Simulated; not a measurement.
## Geometry relaxation of Al$_{3}$Cu$_{2}$

Al$_{3}$Cu$_{2}$ (P1, 5 atoms in the cell), computed with DFT PBEsol, scalar-relativistic, plane waves, PAW, no spin polarisation.

The structure derives from a Materials Project entry. The run did not end well. It belongs to a series of runs on one base structure; here: input fault: a relaxation cut at too few steps. Figures and captions count atoms from 1; the log counts them from 0 in places.

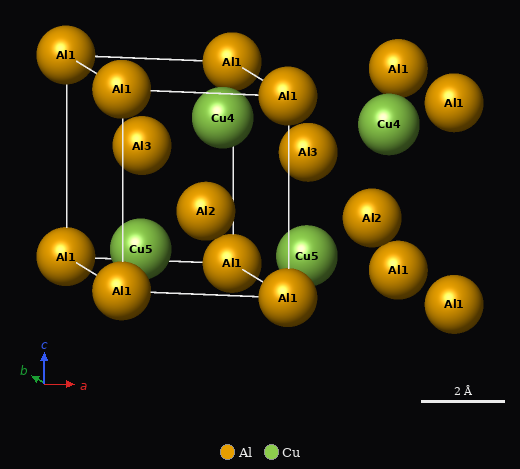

Fig. 1: The starting structure (spheres-only view of the cell of the calculation, set on other vectors, repeated 2 × 1 × 1, seen slightly off an axis; atoms are numbered from 1 in the order of the input). An atom can appear more than once, as a periodic image.

### What the run reported

```json
{"quantity": "outcome", "value": "not converged"}
{"quantity": "space group (tolerance 0.01 Å)", "value": "P1 (1)"}
{"quantity": "final cell", "value": "a = 4.124 Å, b = 3.995 Å, c = 5.022 Å, α = 88.11°, β = 94.16°, γ = 117.64°"}
{"quantity": "hardware", "value": "1 thread of AMD EPYC (Zen 3), 189 GiB of memory available, shared host"}
{"quantity": "wall time", "value": "1.9 min"}
{"quantity": "peak memory", "value": "0.43 GiB"}
```

### What went wrong

The run did not converge: “variable-cell relaxation did not converge after 3 steps: max|allowed force component| = 1.65e-1 eV/Å (threshold 5.0e-3), largest principal stress residual = 2.88e0 GPa on the free part of the cell (threshold 5.0e-2). Raise `relax.max_steps` over both its present limit and 3, loosen the thresholds, or start from a cell closer to the target (`relax.cell.p_target` or `relax.cell.sigma_target`) …” Its last values aren't those of a finished run.

### Input
```yaml
crystal:
  lattice:
    - [4.0919516368, 0.0, 0.0]
    - [-2.0459758184, 3.5437340685, 0.0]
    - [0.0, 0.0, 4.9927787]
  atoms:
    - { symbol: Al, position: [-0.0037336836, 0.0033181849, 0.0018900355] }
    - { symbol: Al, position: [0.3109743946, 0.7058200178, 0.3641339836] }
    - { symbol: Al, position: [0.6260530595, 0.2997055641, 0.6268790659] }
    - { symbol: Cu, position: [0.3262704158, 0.6149234396, 0.8289161699] }
    - { symbol: Cu, position: [0.6162309826, 0.3008176777, 0.1136595337] }
basis:
  ecutwfc: 420
kpoints:
  mp_grid: { grid: [6, 6, 4] }
hamiltonian:
  xc: pbesol
scf:
  occupations: { method: gaussian, width: 0.1 }
output:
  forces: true
  stress: true
  eigenvalues: true
relax:
  adjacent_minimum: "off"
  f_tol: 0.005
  max_steps: 3
  cell: { stress_tol: 0.05 }
```

Command:
```bash
dft run input.yaml --threads 1 --pin off --max-ram 2560MiB --backend cpu --events-out ev --progress --plain --runs-dir out
```

### Output
```
Engine: dft, x86_64-unknown-linux-gnu
Pseudopotentials: kind: paw
Pseudopotential: Al, paw, valence charge 3, recommended cutoff 420 eV (normal), Al.paw
Pseudopotential: Cu, paw, valence charge 19, recommended cutoff 420 eV (normal), Cu.paw
Functional definition: PBEsol
  exchange = pbesol_x
  correlation = pbesol_c
Crystal: 5 atoms, lattice volume = 72.399 Å³
Basis set: ecut = 420 eV, 1397 PW (Γ), exchange–correlation on 60×60×72 points (8 copies of the dense FFT grid, shifted against one another)
Bands: 29, of which v1, the nominal top of the filled ones, is band 24 counted from 1 (23 counted from 0)
Symmetry: 1 space group operations
Space group: P1 (ITA 1), of the structure as read, at distance tolerance 4.2e-5 Å
k-points: 76 of 144 (time reversal used)
Non-local potential: Al, projectors of the file, l = 0: 2, l = 1: 2, l = 2: 1
Non-local potential: Cu, projectors of the file, l = 0: 3, l = 1: 2, l = 2: 3, l = 3: 1
PAW form: soft (Blöchl's): semilocal exchange-correlation on the pseudo side does not see the compensation charge
PAW frozen core: Al, regenerated for the run's functional, and the local potential with it (the file was generated under x = pbe(κ = 0.804, μ = 0.2195149727645171), c = pbe(β = 0.06672455060314922))
PAW frozen core: Cu, regenerated for the run's functional, and the local potential with it (the file was generated under x = pbe(κ = 0.804, μ = 0.2195149727645171), c = pbe(β = 0.06672455060314922))
PAW one-centre angular grid: Al, 110 points (default); XC on 64 Gauss nodes
PAW one-centre angular grid: Cu, 590 points (default); XC on 64 Gauss nodes
Initial density: superposition of atomic densities (neutral atoms: chi_scale 0, normalization atom), corrected by the library's trained network
Initial wavefunctions: pseudopotential atomic-orbital guess
Functional: x = pbesol(κ = 0.804, μ = 0.12345679012345678), c = pbesol(β = 0.046)
SCF iter   1: F=—  HF=-14751.474230 eV  |F-HF|=—  |Δ(HF+E_count)|=         —  Δρ=1.22e-2  dr2=6.38e-2  ethr=1.77e-3  ⟨swp⟩=6.4  Hψ=10009  notcnv=0
preconditioner: auto → Kerker (q_TF=auto, 2.539 Å⁻¹)  [metal: Δε(μ)=0.006 eV  Ē_g=7.558 eV  σ=0.100 eV  W_gap=0.03  n_scr=22 (ndim 8)  ℏωp=24.3 eV  f_vac=0.000  D(μ)=2.51/eV (n_scr^D=20)]
SCF iter   2: F=—  HF=-14751.462764 eV  |F-HF|=—  |Δ(HF+E_count)|=   1.15e-2  Δρ=1.41e-3  dr2=1.86e-3  ethr=1.36e-4  ⟨swp⟩=2.0  Hψ=4092  notcnv=0  defer=67
SCF iter   3: F=—  HF=-14751.461937 eV  |F-HF|=—  |Δ(HF+E_count)|=   8.27e-4  Δρ=1.49e-3  dr2=1.84e-3  ethr=3.95e-6  ⟨swp⟩=2.0  Hψ=3051  notcnv=0  defer=67
SCF iter   4: F=—  HF=-14751.461559 eV  |F-HF|=—  |Δ(HF+E_count)|=   3.78e-4  Δρ=6.46e-4  dr2=4.22e-4  ethr=3.92e-6  ⟨swp⟩=1.0  Hψ=2139  notcnv=0  defer=67
SCF iter   5: F=—  HF=-14751.461467 eV  |F-HF|=—  |Δ(HF+E_count)|=   9.15e-5  Δρ=1.84e-4  dr2=3.96e-5  ethr=8.98e-7  ⟨swp⟩=1.8  Hψ=2286  notcnv=0  defer=67
SCF iter   6: F=—  HF=-14751.461467 eV  |F-HF|=—  |Δ(HF+E_count)|=   2.76e-7  Δρ=5.16e-5  dr2=2.83e-6  ethr=8.44e-8  ⟨swp⟩=2.2  Hψ=3100  notcnv=0  defer=67
SCF iter   7: F=—  HF=-14751.461467 eV  |F-HF|=—  |Δ(HF+E_count)|=   2.39e-7  Δρ=5.75e-5  dr2=1.49e-6  ethr=6.02e-9  ⟨swp⟩=2.0  Hψ=3410  notcnv=0  defer=67
SCF iter   8: F=-14751.461467 eV  HF=-14751.461467 eV  |F-HF|=5.19e-8  |Δ(HF+E_count)|=   3.30e-7  Δρ=1.04e-5  dr2=7.03e-8  ethr=2.13e-10  ⟨swp⟩=6.6  Hψ=10559  notcnv=0
SCF 1 converged in 8 iterations: F = -14751.461467 eV  dr2 = 7.03e-8
  greatest PAW one-centre occupation: 1.000 electrons in one spin orbital (limit 2), on the Cu atom at site 3 (counted from 0), in its partial waves of l = 0
relax step   1: F+E_penalty+E_count = -14751.46146681 eV  Δ(F+E_penalty+E_count) = +0.000e0 eV  max|allowed force component| = 1.406e0 eV/Å  Δτ_max = 0.0000 Å  P = +3.731 GPa  Ω = 72.399 Å³  (8 SCF iters, dr2 threshold 1.00e-7 eV, accepted)
Crystal: 5 atoms, lattice volume = 71.879 Å³
Basis set: ecut = 420 eV, 1389 PW (Γ), exchange–correlation on 60×60×72 points (8 copies of the dense FFT grid, shifted against one another)
Initial density: handed on by an earlier stage of this run
Initial wavefunctions: those handed on with the density
iter 1 solved again at ethr=1.52e-4 eV; its pass at ethr=3.10e-3 eV (dr2=7.15e-2 eV) is discarded
SCF iter   1: F=—  HF=-14751.845900 eV  |F-HF|=—  |Δ(HF+E_count)|=         —  Δρ=1.22e-2  dr2=7.16e-2  ethr=1.52e-4  ⟨swp⟩=1.0  Hψ=11329  notcnv=0
preconditioner: auto → Kerker (q_TF=auto, 2.542 Å⁻¹)  [metal: Δε(μ)=0.011 eV  Ē_g=7.659 eV  σ=0.100 eV  W_gap=0.06  n_scr=22 (ndim 8)  ℏωp=24.4 eV  f_vac=0.000  D(μ)=2.27/eV (n_scr^D=20)]
SCF iter   2: F=—  HF=-14751.826797 eV  |F-HF|=—  |Δ(HF+E_count)|=   1.91e-2  Δρ=6.01e-3  dr2=2.24e-2  ethr=1.52e-4  ⟨swp⟩=1.8  Hψ=2897  notcnv=0
SCF iter   3: F=—  HF=-14751.819751 eV  |F-HF|=—  |Δ(HF+E_count)|=   7.05e-3  Δρ=3.49e-3  dr2=6.15e-3  ethr=4.76e-5  ⟨swp⟩=2.0  Hψ=3538  notcnv=0
SCF iter   4: F=—  HF=-14751.818062 eV  |F-HF|=—  |Δ(HF+E_count)|=   1.69e-3  Δρ=6.91e-4  dr2=4.56e-4  ethr=1.31e-5  ⟨swp⟩=2.0  Hψ=3181  notcnv=0
SCF iter   5: F=—  HF=-14751.817934 eV  |F-HF|=—  |Δ(HF+E_count)|=   1.27e-4  Δρ=9.15e-5  dr2=1.40e-5  ethr=9.70e-7  ⟨swp⟩=2.1  Hψ=3296  notcnv=0
SCF iter   6: F=—  HF=-14751.817933 eV  |F-HF|=—  |Δ(HF+E_count)|=   1.00e-6  Δρ=3.83e-5  dr2=1.64e-6  ethr=2.98e-8  ⟨swp⟩=2.1  Hψ=3161  notcnv=0
SCF iter   7: F=—  HF=-14751.817933 eV  |F-HF|=—  |Δ(HF+E_count)|=   2.84e-7  Δρ=3.37e-5  dr2=5.36e-7  ethr=1.06e-9  ⟨swp⟩=5.8  Hψ=9675  notcnv=0
SCF iter   8: F=-14751.817933 eV  HF=-14751.817933 eV  |F-HF|=8.50e-8  |Δ(HF+E_count)|=   1.02e-7  Δρ=1.30e-5  dr2=1.05e-7  ethr=1.06e-9  ⟨swp⟩=5.0  Hψ=8676  notcnv=0
SCF 2 converged in 8 iterations: F = -14751.817933 eV  dr2 = 1.05e-7
relax step   2: F+E_penalty+E_count = -14751.81793272 eV  Δ(F+E_penalty+E_count) = -3.565e-1 eV  max|allowed force component| = 8.617e-1 eV/Å  Δτ_max = 0.1158 Å  P = +2.336 GPa  Ω = 71.879 Å³  energy of the carried Pulay correction = +2.182e-4 eV  (8 SCF iters, dr2 threshold 5.00e-7 eV, accepted)
Crystal: 5 atoms, lattice volume = 73.103 Å³
Basis set: ecut = 420 eV, 1427 PW (Γ), exchange–correlation on 60×60×72 points (8 copies of the dense FFT grid, shifted against one another)
iter 1 solved again at ethr=2.86e-4 eV; its pass at ethr=3.10e-3 eV (dr2=1.34e-1 eV) is discarded
SCF iter   1: F=—  HF=-14752.046795 eV  |F-HF|=—  |Δ(HF+E_count)|=         —  Δρ=1.81e-2  dr2=1.35e-1  ethr=2.86e-4  ⟨swp⟩=1.0  Hψ=13688  notcnv=0
preconditioner: auto → Kerker (q_TF=auto, 2.535 Å⁻¹)  [metal: Δε(μ)=0.043 eV  Ē_g=7.554 eV  σ=0.100 eV  W_gap=0.24  n_scr=22 (ndim 8)  ℏωp=24.2 eV  f_vac=0.000  D(μ)=1.36/eV (n_scr^D=8)]
SCF iter   2: F=—  HF=-14752.001576 eV  |F-HF|=—  |Δ(HF+E_count)|=   4.52e-2  Δρ=1.01e-2  dr2=4.58e-2  ethr=2.86e-4  ⟨swp⟩=2.0  Hψ=2538  notcnv=0
SCF iter   3: F=—  HF=-14751.982910 eV  |F-HF|=—  |Δ(HF+E_count)|=   1.87e-2  Δρ=1.37e-3  dr2=1.12e-3  ethr=9.74e-5  ⟨swp⟩=2.2  Hψ=4077  notcnv=0
SCF iter   4: F=—  HF=-14751.982711 eV  |F-HF|=—  |Δ(HF+E_count)|=   1.98e-4  Δρ=1.06e-3  dr2=5.56e-4  ethr=2.38e-6  ⟨swp⟩=2.0  Hψ=3990  notcnv=0
SCF iter   5: F=—  HF=-14751.982551 eV  |F-HF|=—  |Δ(HF+E_count)|=   1.60e-4  Δρ=1.25e-4  dr2=1.50e-5  ethr=1.18e-6  ⟨swp⟩=2.1  Hψ=3237  notcnv=0
SCF iter   6: F=—  HF=-14751.982563 eV  |F-HF|=—  |Δ(HF+E_count)|=   1.16e-5  Δρ=3.68e-5  dr2=1.16e-6  ethr=3.19e-8  ⟨swp⟩=2.0  Hψ=3681  notcnv=0
SCF iter   7: F=—  HF=-14751.982559 eV  |F-HF|=—  |Δ(HF+E_count)|=   3.50e-6  Δρ=1.77e-5  dr2=2.75e-7  ethr=2.46e-9  ⟨swp⟩=2.2  Hψ=3712  notcnv=0
SCF iter   8: F=—  HF=-14751.982559 eV  |F-HF|=—  |Δ(HF+E_count)|=   1.83e-8  Δρ=1.91e-5  dr2=1.84e-7  ethr=5.85e-10  ⟨swp⟩=2.4  Hψ=3849  notcnv=0
SCF iter   9: F=—  HF=-14751.982559 eV  |F-HF|=—  |Δ(HF+E_count)|=   3.68e-8  Δρ=2.90e-6  dr2=1.24e-8  ethr=3.92e-10  ⟨swp⟩=2.0  Hψ=3029  notcnv=0
SCF iter  10: F=—  HF=-14751.982559 eV  |F-HF|=—  |Δ(HF+E_count)|=   1.54e-9  Δρ=1.03e-6  dr2=1.48e-9  ethr=2.63e-11  ⟨swp⟩=2.1  Hψ=3286  notcnv=0
SCF iter  11: F=—  HF=-14751.982559 eV  |F-HF|=—  |Δ(HF+E_count)|=  1.93e-10  Δρ=4.14e-7  dr2=1.88e-10  ethr=3.15e-12  ⟨swp⟩=2.1  Hψ=3511  notcnv=0
SCF iter  12: F=-14751.982559 eV  HF=-14751.982559 eV  |F-HF|=1.27e-11  |Δ(HF+E_count)|=  9.09e-12  Δρ=1.40e-7  dr2=2.05e-11  ethr=1.00e-12  ⟨swp⟩=5.1  Hψ=8338  notcnv=0
SCF 3 converged in 12 iterations: F = -14751.982559 eV  dr2 = 2.05e-11
relax step   3: F+E_penalty+E_count = -14751.98255937 eV  Δ(F+E_penalty+E_count) = -1.646e-1 eV  max|allowed force component| = 1.652e-1 eV/Å  Δτ_max = 0.1143 Å  P = -0.291 GPa  Ω = 73.103 Å³  energy of the carried Pulay correction = -2.924e-4 eV  (12 SCF iters, accepted)
```

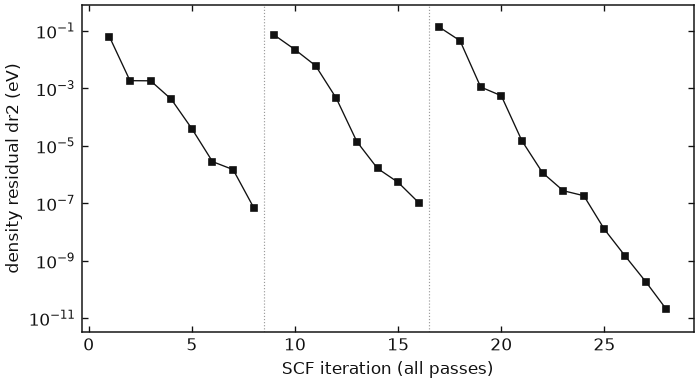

Fig. 2: Convergence of the self-consistent field: density residual dr2 against the SCF iteration. The dotted lines part the SCF passes of the relaxation: geometry steps, rejected trials and re-solves on a re-selected basis. The passes take 8, 8 and 12 iterations.

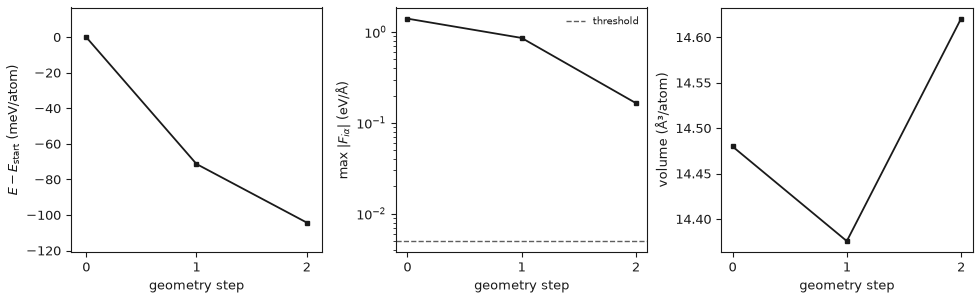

Fig. 3: Progress of the relaxation, step by step (the first geometry is step 0 here and step 1 in the log).

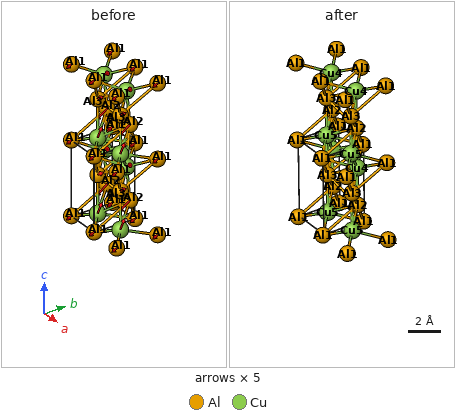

Fig. 4: Before (left) and after (right) the relaxation, at one scale (ball-and-stick view of the cell of the calculation, repeated 2 × 1 × 2, seen slightly off an axis). The red arrows give the displacements (without the part carried along by the change of the cell), magnified 5 times. The relaxation stopped without meeting its thresholds, so the last structure isn't shown to be converged. Al2 moves most relative to the cell: 0.23 Å. By element the largest moves are Al 0.23 Å, Cu 0.17 Å. The volume changes by +1.0 %, with a 4.092 → 4.124 Å (+0.8 %), b 4.092 → 3.995 Å (−2.4 %), c 4.993 → 5.022 Å (+0.6 %), α 90.0° → 88.1°, β 90.0° → 94.2°, γ 120.0° → 117.6°. Among the contacts that change: Al2–Al3 2.481 → 2.780 Å, Al2–Cu5 2.818 → 2.573 Å, Al1–Al3 3.018 → 2.793 Å, Al1–Cu5 2.267 → 2.465 Å. The space group stays P1 (No. 1). After 2 geometry steps the energy has fallen by 104 meV per atom. Largest force component: 1.4 eV/Å at the start, 0.17 eV/Å at the end. The pressure goes from 3.73 to −0.29 GPa. (Atoms are counted from 1 in the order of the input.)

```
Step failed. What follows is not a result of the run: it is the report of the last solve that finished, which converged after 12 SCF iterations.
Free energy (F): -14751.982559 eV
Harris-Foulkes:  -14751.982559 eV  (|F-HF|=1.27e-11)
Internal energy: -14751.975926 eV  (E = F + TS)
E sigma→0 (E₀):  -14751.979243 eV
Entropy (-TS):   -0.006634 eV (-1.327 meV/atom)
Fermi energy:    11.012089 eV
--- Per-component energies (eV) ---
  E_band       = -935.930541
  E_kinetic    = 671.563505
  E_local      = -11667.501704  (includes V_loc(G=0)·N_el)
  E_nonlocal   = 803.582823
  E_hartree    = 5236.523120
  E_xc         = -299.029117
  E_vxc        = -321.989486  (∫ρ·V_xc dr)
  E_paw        = -4608.587053  (= ΣΔE_a)
  E_vpaw       = -894.632665  (= ΣTr[D̂ρ^β])
  E_aug_tail   = 0.000720  (compensation charges beyond the density's cutoff)
  E_ewald      = -4888.998042
  E_core_change = 0.469821  (= ΣΔE_core)
  E_smearing   = -0.006634  (= −TS)
  E_closure    = -0.000000  (closes the sum)
  Σ components = -14751.982559   (vs F -14751.982559, Δ=0.00e0)
--- Forces (eV/Å), atoms counted from 1 ---
  atom   1  Al    -0.05611170    -0.10975168    -0.01734896
  atom   2  Al    -0.02472020    -0.15957183    -0.01900031
  atom   3  Al     0.06089167     0.10709431    -0.05918715
  atom   4  Cu     0.03725685     0.16520349     0.05135985
  atom   5  Cu    -0.01731688    -0.00297490     0.04417664
  max |Σ_I F_I| component: 6.06e-7 eV/Å
--- Stress (GPa, compression-positive) ---
       -0.279432      -1.021088       2.506876
       -1.021089      -0.391184      -1.019520
        2.506876      -1.019520      -0.401817
  P = ⅓ Tr σ = -0.3575 GPa (-3.575 kbar)
--- Band table (eV; the first three rows and the last of 76) ---
  k-point 0: bands = ["-102.8109", "-102.8086", "-60.3354", "-60.3319", "-60.3214", "-60.3131", "-60.3084", "-60.2943", "-0.0909", "4.7343", "5.2477", "5.8166", "5.8899", "6.1844", "6.2087", "6.6731", "6.7215", "7.0223", "7.1463", "7.5505", "7.5609", "10.8033", "11.1566", "12.0445", "12.6362", "13.9386", "14.0650", "14.9991", "16.5260"]
  k-point 1: bands = ["-102.8109", "-102.8086", "-60.3354", "-60.3319", "-60.3214", "-60.3132", "-60.3084", "-60.2943", "0.2547", "3.2356", "5.6777", "5.7820", "5.8423", "6.1487", "6.1815", "6.7119", "6.7895", "6.9237", "7.0520", "7.1530", "9.9370", "11.0855", "11.5765", "12.2307", "12.8333", "13.8317", "14.0659", "14.3655", "14.7099"]
  k-point 2: bands = ["-102.8109", "-102.8086", "-60.3354", "-60.3319", "-60.3214", "-60.3132", "-60.3084", "-60.2943", "0.9381", "1.9491", "5.7497", "5.7948", "5.8067", "6.1119", "6.1525", "6.7342", "6.8722", "6.9681", "6.9860", "7.1307", "11.5333", "12.2596", "12.6589", "12.7497", "12.9398", "13.1362", "13.5776", "13.9688", "14.0560"]
  k-point 75: bands = ["-102.8106", "-102.8089", "-60.3363", "-60.3310", "-60.3201", "-60.3181", "-60.3046", "-60.2946", "3.6094", "3.6995", "4.5877", "4.8858", "5.7833", "6.2524", "6.3428", "6.4680", "6.5477", "6.5681", "6.8811", "6.9913", "7.1396", "7.8314", "9.1341", "10.6350", "11.5332", "11.6815", "15.7438", "16.2525", "17.2364"]
End of that report.
Error: variable-cell relaxation did not converge after 3 steps: max|allowed force component| = 1.65e-1 eV/Å (threshold 5.0e-3), largest principal stress residual = 2.88e0 GPa on the free part of the cell (threshold 5.0e-2). Raise `relax.max_steps` over both its present limit and 3, loosen the thresholds, or start from a cell closer to the target (`relax.cell.p_target` or `relax.cell.sigma_target`). Where this run's directory can be resumed (`checkpoint.write`), a resume goes on for up to `relax.max_steps` more
```

### Trajectory as extended XYZ (Å, eV, eV/Å), 3 frames, from step=1 to step=3
```
5
Lattice="4.0920 0.0000 0.0000 -2.0460 3.5437 0.0000 0.0000 0.0000 4.9928" Properties=species:S:1:pos:R:3:forces:R:3 step=1 energy=-14751.46147 pressure_GPa=3.73
Al   -0.0221    0.0118    0.0094   -0.8737  -1.4059  -0.1135
Al   -0.1716    2.5012    1.8180    0.1243  -1.3777  -1.3744
Al    1.9486    1.0621    3.1299    0.5151   0.7545   0.0593
Cu    0.0770    2.1791    4.1386   -0.6702   0.9786   0.4027
Cu    1.9061    1.0660    0.5675    0.9044   1.0504   1.0260
5
Lattice="4.0805 0.0085 -0.0222 -2.0329 3.5476 0.0074 -0.0271 -0.0052 4.9595" Properties=species:S:1:pos:R:3:forces:R:3 step=2 energy=-14751.81793 pressure_GPa=2.34
Al   -0.0484   -0.0093    0.0107   -0.4487  -0.8617  -0.2082
Al   -0.1408    2.4264    1.7267    0.1162  -0.6695  -0.5644
Al    1.9516    1.0997    3.1169    0.3127   0.2049  -0.0953
Cu    0.0186    2.2112    4.1078   -0.4824   0.6684   0.1830
Cu    1.9082    1.1054    0.6094    0.5023   0.6578   0.6848
5
Lattice="4.1194 0.1208 -0.1494 -1.9551 3.4834 0.0678 -0.1823 -0.0098 5.0185" Properties=species:S:1:pos:R:3:forces:R:3 step=3 energy=-14751.98256 pressure_GPa=-0.29
Al   -0.0662   -0.0478   -0.0578   -0.0561  -0.1098  -0.0173
Al   -0.1118    2.3153    1.6983   -0.0247  -0.1596  -0.0190
Al    1.9466    1.1767    3.1199    0.0609   0.1071  -0.0592
Cu   -0.1055    2.2887    4.1461    0.0373   0.1652   0.0514
Cu    1.9486    1.1791    0.6568   -0.0173  -0.0030   0.0442
```
